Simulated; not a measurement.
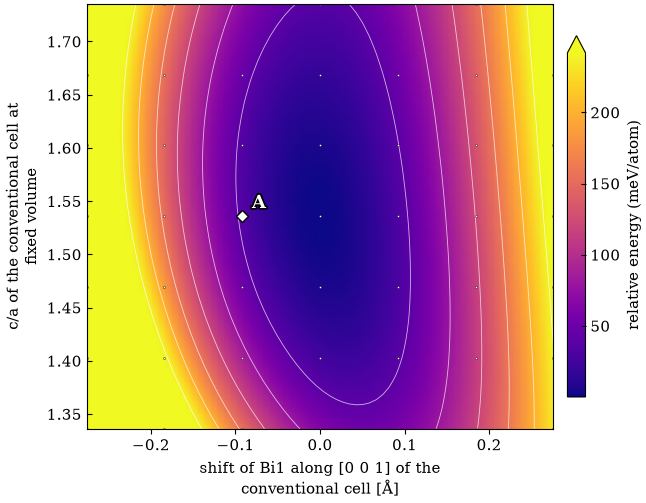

Bi2O3 (P-3m1, No. 164; 5 atoms in the cell). The energy is mapped over a free internal coordinate and the cell. The first coordinate is: shift of Bi1 along [0 0 1] of the conventional cell, Cartesian (0 0 1), its symmetry partners moved as symmetry demands (measured in the relaxed cell); the second: c/a of the conventional cell at fixed volume. Nothing is relaxed (all other coordinates fixed). The grid has 7 × 7 points. Points are written as (first, second). Energies are in meV/atom, from the lowest grid point. The calculation used an electronic-structure code, DFT PBEsol, scalar-relativistic, plane waves, PAW. Settings: cutoff 520 eV, k-mesh 9×9×6 in the order of the run's cell vectors, gaussian smearing 0.05 eV, no spin polarisation.

In the figure: a smooth colour map with a few white contour lines, dots at the grid points, one colour for all values above the top of the scale, the point A. Between grid points the surface is interpolated.

Is A at rest? If not, where is it pushed?

Answer. A, at (−0.092 Å, 1.536), is not a stationary point. The computed force is 810 meV/atom for each Å towards larger values of the first coordinate and 119 meV/atom for each unit towards larger values of the second coordinate.

Run time: the run behind this (5 atoms in its input) took 4.1 min (wall time) on one thread of Intel Xeon 6975P-C (Granite Rapids). Launch command: `dft run input.yaml --threads 1 --pin off --max-ram 2048MiB --backend cpu --events-out ev --progress --plain --runs-dir out`. The host was shared with other jobs. The program was a development build.
